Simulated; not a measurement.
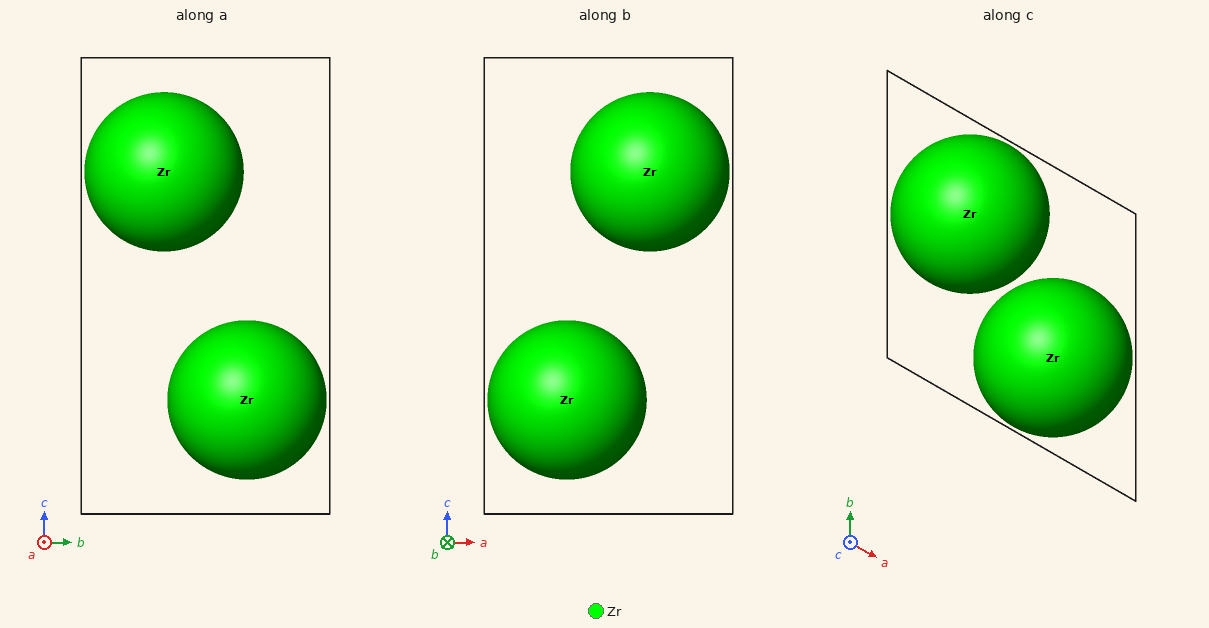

The image is a spheres-only drawing of a crystal, viewed along the a axis, along the b axis and along the c axis. The wireframe shows the conventional unit cell.

The box has a = 3.153 Å, b = 3.153 Å, c = 5.008 Å, α = 90.00°, β = 90.00°, γ = 120.00°.

**How many atoms are there in one cell?**

2 (zirconium), counting shared atoms by their share.

**Which of the 230 space groups is it?**

P6_3/mmc (No. 194), with Zr on 2c.

**Structure type?**

Hexagonal close-packed (Mg type).

Starting structure: a structure as deposited in the Crystallography Open Database, with elements exchanged, so it need not be a known form of the compound. The cell was then strained or its atoms displaced on purpose. It went into a calculation with the program.

At this level of theory the cell isn't at rest (compressed, at 9 GPa), so its distances can differ from those at equilibrium, the more so the softer the solid.

Time and hardware: the PBE single point behind this (2 atoms in its input) took 5.8 s (wall time) on one thread (processor not recorded). The program was a development build.
